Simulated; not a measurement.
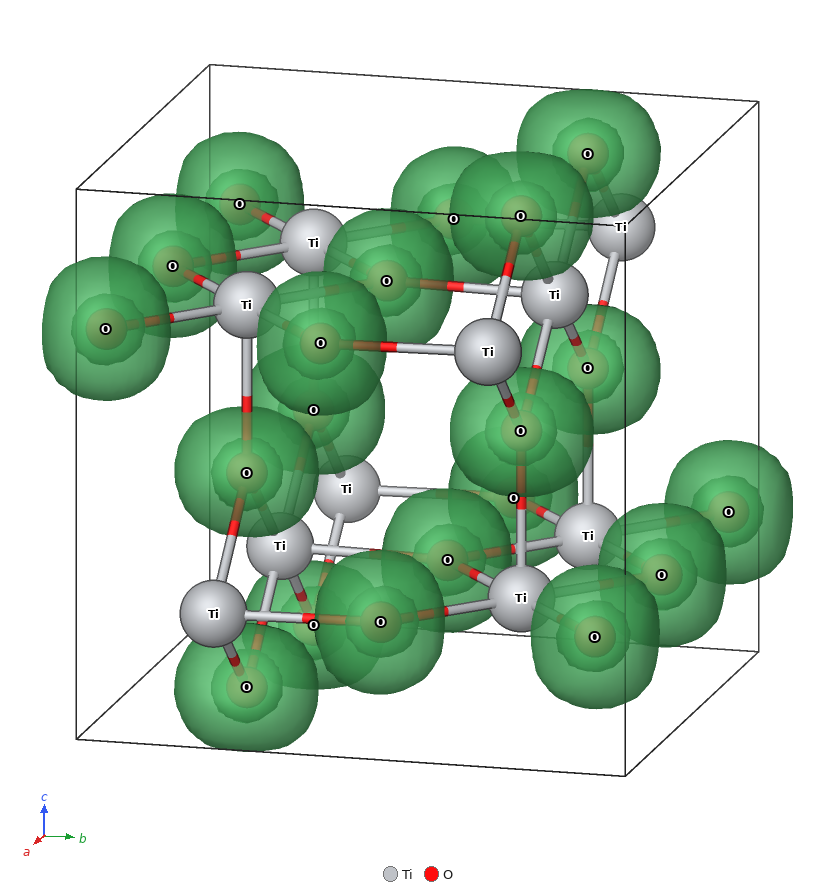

The picture shows: TiO₂. Isosurface of the electron localisation function at 0.75 (green), seen slightly off an axis. Core shells and regions of very low density are left out. Sticks mark near contacts.

Space group Imma; a cell that goes back to a database of computed crystals (as listed there, or changed since), not necessarily the ambient phase.

Computed with an electronic-structure code, Kohn-Sham DFT of a periodic cell, PBE, built-in PAW.

In a PAW calculation such maps are meaningful between the atoms, not at the nuclei.

Describe the localisation domains.

The ELF exceeds this value in 16 regions wrapped around O (the valence shell of each), counted in one cell of 24 atoms. Any copies at cell faces, edges or corners count once.

Values along some short contacts:
Ti–O (1.94 Å): the ELF peaks at about 0.80 in the valence shell of O, 0.6 Å from its nucleus, and is about 0.20 at the midpoint (no shared electron pair shows on this line). Ti–O (1.98 Å): the ELF peaks at about 0.85 in the valence shell of O, 0.6 Å from its nucleus, and is about 0.20 at the midpoint (no localised pair shows between them).

Does the calculation make it a metal, or give it a gap?

It is gapped, with a Kohn–Sham gap of 1.8 eV on the k-point mesh (the band edges may lie off the mesh, which would make the gap smaller).

Run time: the PBE single point behind this (12 atoms in its input) took 9.2 s of wall time on 4 threads of Arm Neoverse V1, with a peak memory of 0.66 GiB. The command was `dft run input.yaml --threads 4 --pin off --max-ram 11264MiB --backend cpu --events-out ev --progress --plain --runs-dir out`. The host was shared, and the program was a development build.
